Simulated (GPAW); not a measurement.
# AlCr2C (P6_3/mmc) in GPAW: reference runs

Aim: a first look at AlCr2C with PBEsol, on the cell as given.

Program: GPAW 26.7.0. These are calculated values, not measurements. Logs are shortened: lines on timing, memory, paths and dates and some standing lists are left out, and cuts for length are marked. The log counts tension as positive stress, the text compression.

## Step 1: The crystal as given

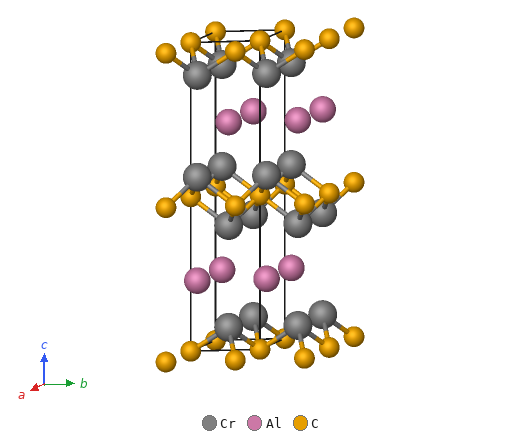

The structure, seen slightly off an axis (chromium grey, aluminium pink, carbon amber).

The cell comes from a database or a generator and needn't be the stable form of this composition.

## Step 2: Single point, PBEsol, collinear spin, ferromagnetic start

Contents of run.py:

```python
from ase import Atoms
from ase.dft.bandgap import bandgap
from ase.io import write
from ase.units import GPa
from gpaw import GPAW, PW, setup_paths

setup_paths.insert(0, '.')

atoms = Atoms(['Cr', 'Cr', 'Cr', 'Cr', 'Al', 'Al', 'C', 'C'],
              cell=[[2.8251010646, 0.0, 0.0],
                    [-1.4125505323, 2.4466092902, 0.0],
                    [0.0, 0.0, 12.60137368]],
              scaled_positions=[[0.3333333333, 0.6666666667, 0.08505884],
                                [0.6666666667, 0.3333333333, 0.58505884],
                                [0.6666666667, 0.3333333333, 0.91494116],
                                [0.3333333333, 0.6666666667, 0.41494116],
                                [0.3333333333, 0.6666666667, 0.75],
                                [0.6666666667, 0.3333333333, 0.25],
                                [0.0, 0.0, 0.0],
                                [0.0, 0.0, 0.5]],
              pbc=True)
atoms.set_initial_magnetic_moments([3.0, 3.0, 3.0, 3.0, 0.0, 0.0, 0.0, 0.0])

calc = GPAW(mode=PW(800),
            xc='PBEsol',
            kpts={'size': (11, 11, 2), 'gamma': True},
            occupations={'name': 'fermi-dirac', 'width': 0.05},
            nbands=42,
            convergence={'density': 1e-05, 'energy': 1e-05},
            maxiter=150,
            txt='gpaw.txt')
atoms.calc = calc
energy = atoms.get_potential_energy()
forces = atoms.get_forces()
stress = atoms.get_stress()
calc.write('gs.gpw')
write('result.traj', atoms)
print(f'Energy: {energy:.6f} eV')
print('Forces (eV/A):')
print(forces.round(4))
print('Stress (GPa):', (stress / GPa).round(3))
print('Moments:', calc.get_magnetic_moments().round(3))
print('Fermi level:', round(calc.get_fermi_level(), 4), 'eV')
print(f'Gap: {bandgap(calc)[0]:.4f} eV, direct: {bandgap(calc, direct=True)[0]:.4f} eV')
```

Potentials or basis: PAW data sets generated in the run's folder for this functional, pw.

Launch:

```console
$ gpaw-setup -f PBEsol Al C Cr
$ OMP_NUM_THREADS=1 python run.py
```

gpaw.txt:

```text
__  _  _
 | _ |_)|_||  |
 |__||  | ||/\| - 26.7.0

Input parameters:
  mode=PW(ecut=800.0),
  convergence={'density': 1e-05, 'energy': 1e-05},
  kpts=MonkhorstPack(size=(11, 11, 2), gamma=True),
  maxiter=150,
  nbands=42,
  occupations=Occupations(name='fermi-dirac', width=0.05),
  xc=XC(name='PBEsol')

Diagonalizing LCAO Hamiltonian
Converting LCAO to pw mode

           Cr

        Al

           Cr

       CCr

           Al

        Cr

       C

Atoms  # Å, Bohr magnetons
|   | symbol |         x |        y |         z |    initial magnetic moments |
|---|--------|-----------|----------|-----------|-----------------------------|
| 0 |     Cr | -0.000000 | 1.631073 |  1.071858 | ( 0.0000,  0.0000,  3.0000) |
| 1 |     Cr |  1.412551 | 0.815536 |  7.372545 | ( 0.0000,  0.0000,  3.0000) |
| 2 |     Cr |  1.412551 | 0.815536 | 11.529515 | ( 0.0000,  0.0000,  3.0000) |
| 3 |     Cr | -0.000000 | 1.631073 |  5.228829 | ( 0.0000,  0.0000,  3.0000) |
| 4 |     Al | -0.000000 | 1.631073 |  9.451030 | ( 0.0000,  0.0000,  0.0000) |
| 5 |     Al |  1.412551 | 0.815536 |  3.150343 | ( 0.0000,  0.0000,  0.0000) |
| 6 |      C |  0.000000 | 0.000000 |  0.000000 | ( 0.0000,  0.0000,  0.0000) |
| 7 |      C |  0.000000 | 0.000000 |  6.300687 | ( 0.0000,  0.0000,  0.0000) |

Unit cell  # Å
| periodic |         x |        y |         z |   lengths |     angles |
|----------|-----------|----------|-----------|-----------|------------|
|      yes |  2.825101 | 0.000000 |  0.000000 |  2.825101 |  90.000000 |
|      yes | -1.412551 | 2.446609 |  0.000000 |  2.825101 |  90.000000 |
|      yes |  0.000000 | 0.000000 | 12.601374 | 12.601374 | 120.000000 |

Number of symmetries: 12
Symmetry operations  # r_c * U_cc + t_c -> r_c
|    | kind |            matrix            |
|----|------|------------------------------|
|  0 |  σ   |  1, 1, 0,  0,-1, 0,  0, 0, 1 |
|  1 |  S6  |  1, 1, 0, -1, 0, 0,  0, 0,-1 |
|  2 |  E   |  1, 0, 0,  0, 1, 0,  0, 0, 1 |
|  3 |  C2  |  1, 0, 0, -1,-1, 0,  0, 0,-1 |
|  4 |  C2  |  0, 1, 0,  1, 0, 0,  0, 0,-1 |
|  5 |  C3  |  0, 1, 0, -1,-1, 0,  0, 0, 1 |
|  6 |  S6  |  0,-1, 0,  1, 1, 0,  0, 0,-1 |
|  7 |  σ   |  0,-1, 0, -1, 0, 0,  0, 0, 1 |
|  8 |  σ   | -1, 0, 0,  1, 1, 0,  0, 0, 1 |
|  9 |  i   | -1, 0, 0,  0,-1, 0,  0, 0,-1 |
| 10 |  C3  | -1,-1, 0,  1, 0, 0,  0, 0, 1 |
| 11 |  C2  | -1,-1, 0,  0, 1, 0,  0, 0,-1 |

BZ-sampling:
  Number of BZ points: 242
  Number of IBZ points: 32

  Monkhorst-Pack size: [11, 11, 2]
  Monkhorst-Pack shift: [0.0, 0.0, 0.25]

K-points  # in reciprocal-cell coordinates
|     |                                coordinates |     weight |
[... 141 lines left out ...]
- Maximum integral of absolute [dens]ity change: 1e-05 electrons / valence electron
- Maximum [total energy] change in last 3 cyles: 1e-05 eV / valence electron
- Maximum integral of absolute [eigenst]ate change: 4e-08 eV^2 / valence electron
maximum number of iterations: 150

SCF iterations
|iter     | |      energy | eigst |  dens |  magmom |
|---------|-|-------------|-------|-------|---------|
|iter:   1| |  -70.746289 | +0.25 |       | +11.9845|
|iter:   2| |  -69.465607 | -1.34 | -0.57 | +11.6924|
|iter:   3| |  -69.452197 | -0.80 | -0.60 |  +8.3613|
|iter:   4| |  -68.660361 | -1.17 | -0.81 |  +7.7572|
|iter:   5| |  -69.029629 | -1.74 | -0.92 |  +5.7199|
|iter:   6| |  -69.202817 | -1.94 | -1.17 |  +3.2455|
|iter:   7| |  -69.257105 | -2.74 | -1.49 |  +2.7169|
|iter:   8| |  -69.284237 | -2.91 | -1.75 |  +2.1040|
|iter:   9| |  -69.533958 | -2.80 | -2.01 |  +1.3613|
|iter:  10| |  -69.309389 | -3.35 | -1.32 |  +1.3510|
|iter:  11| |  -69.330267 | -2.94 | -2.14 |  +0.4940|
|iter:  12| |  -69.337322 | -3.84 | -2.18 |  +0.4091|
|iter:  13| |  -69.338987 | -3.91 | -2.53 |  +0.1863|
|iter:  14| |  -69.339573 | -4.60 | -2.72 |  +0.1194|
|iter:  15| |  -69.339667 | -5.03 | -2.93 |  +0.1089|
|iter:  16| |  -69.339592c| -5.21 | -3.00 |  +0.0787|
|iter:  17| |  -69.339704c| -5.01 | -3.22 |  +0.0458|
|iter:  18| |  -69.339618c| -5.36 | -3.10 |  +0.0741|
|iter:  19| |  -69.339624c| -5.75 | -3.56 |  +0.0415|
|iter:  20| |  -69.339615c| -6.42 | -3.32 |  +0.0278|
|iter:  21| |  -69.339621c| -6.09 | -3.79 |  +0.0047|
|iter:  22| |  -69.339627c| -6.72 | -3.78 |  -0.0017|
|iter:  23| |  -69.339626c| -7.33 | -4.24 |  +0.0029|
|iter:  24| |  -69.339626c| -7.66c| -4.55 |  +0.0014|
|iter:  25| |  -69.339626c| -7.57c| -4.58 |  +0.0001|
|iter:  26| |  -69.339626c| -7.59c| -4.85 |  -0.0007|
|iter:  27| |  -69.339626c| -7.73c| -4.59 |  -0.0007|
|iter:  28| |  -69.339626c| -8.14c| -4.97 |  -0.0002|
|iter:  29| |  -69.339626c| -8.72c| -5.33c|  -0.0002|

Converged in 29 steps
Energy contributions relative to reference atoms: (reference = -129438.675829)

Energy contributions:
  Kinetic:         -28.997086
  Coulomb:          10.943061
  Zero:              1.112135
  External:          0.000000
  Xc:              -52.368302
  Entropy:          -0.058869
  Spinorbit:         0.000000
  ----------------------------
  Free energy:     -69.369061
  Extrapolated:    -69.339626

dipole moment: (-5.614123, -9.723947, -25.041680)  # |e|*Ang

Total magnetic moment: (0.000000, 0.000000, -0.000158)

Local magnetic moments
|        x |        y |         z |
|----------|----------|-----------|
| 0.000000 | 0.000000 | -0.000026 |  # Cr   0
| 0.000000 | 0.000000 | -0.000045 |  # Cr   1
| 0.000000 | 0.000000 | -0.000026 |  # Cr   2
| 0.000000 | 0.000000 | -0.000045 |  # Cr   3
| 0.000000 | 0.000000 | -0.000001 |  # Al   4
| 0.000000 | 0.000000 | -0.000001 |  # Al   5
| 0.000000 | 0.000000 |  0.000001 |  # C    6
| 0.000000 | 0.000000 |  0.000004 |  # C    7

Fermi level: 10.199
Eigenvalues  # (at kpt = [0.000, 0.000, 0.000])
| band index |      eig [eV] | occ [0-1] |      eig [eV] | occ [0-1] |
|------------|---------------|-----------|---------------|-----------|
|          0 |        -3.258 |     1.000 |        -3.258 |     1.000 |
|        ... |               |           |               |           |
|         14 |         9.114 |     1.000 |         9.114 |     1.000 |
|         15 |         9.114 |     1.000 |         9.114 |     1.000 |
|         16 |         9.129 |     1.000 |         9.129 |     1.000 |
|         17 |         9.129 |     1.000 |         9.129 |     1.000 |
|         18 |         9.987 |     0.986 |         9.987 |     0.986 |
|         19 |         9.987 |     0.986 |         9.987 |     0.986 |
[... 8 lines left out ...]
|         28 |        15.415 |     0.000 |        15.415 |     0.000 |
|         29 |        15.804 |     0.000 |        15.804 |     0.000 |
|        ... |               |           |               |           |
|         41 |        21.907 |     0.000 |        22.428 |     0.000 |

No gap
No difference between direct/indirect transitions

Forces  # eV/Ang
|        x |        y |        z |
|----------|----------|----------|
|  0.00000 |  0.00000 |  0.02323 |  # Cr   0
| -0.00000 | -0.00000 |  0.02322 |  # Cr   1
| -0.00000 |  0.00000 | -0.02323 |  # Cr   2
|  0.00000 |  0.00000 | -0.02322 |  # Cr   3
|  0.00000 | -0.00000 | -0.00000 |  # Al   4
| -0.00000 |  0.00000 |  0.00000 |  # Al   5
|  0.00000 |  0.00000 |  0.00000 |  # C    6
|  0.00000 | -0.00000 |  0.00000 |  # C    7

Stress tensor  # eV/Ang^3
|        x |        y |         z |
|----------|----------|-----------|
| 0.001230 | 0.000000 |  0.000000 |
| 0.000000 | 0.001230 |  0.000000 |
| 0.000000 | 0.000000 | -0.000866 |

# Writing to gs.gpw (mode='')
```

Run time: 7.9 min. Hardware: 1 thread of Arm Neoverse V2, shared host; peak memory 0.46 GiB.

What came out:

```yaml
Free_energy: -69.3691 eV
Pressure: -0.1 GPa
Largest_force: 0.023 eV/Å
Band_gap_on_the_k_mesh: none (metal or under the smearing width)
Net_moment: 0.00 μB per cell
```

Forces on the atoms (eV/Å):
```
Cr   0.000  0.000  0.023
Cr   0.000  0.000  0.023
Cr   0.000  0.000 -0.023
Cr   0.000  0.000 -0.023
Al   0.000  0.000  0.000
Al   0.000  0.000  0.000
C    0.000  0.000  0.000
C    0.000  0.000  0.000
```

Caveat: the starting moments collapsed, and a magnetic state may lie lower.
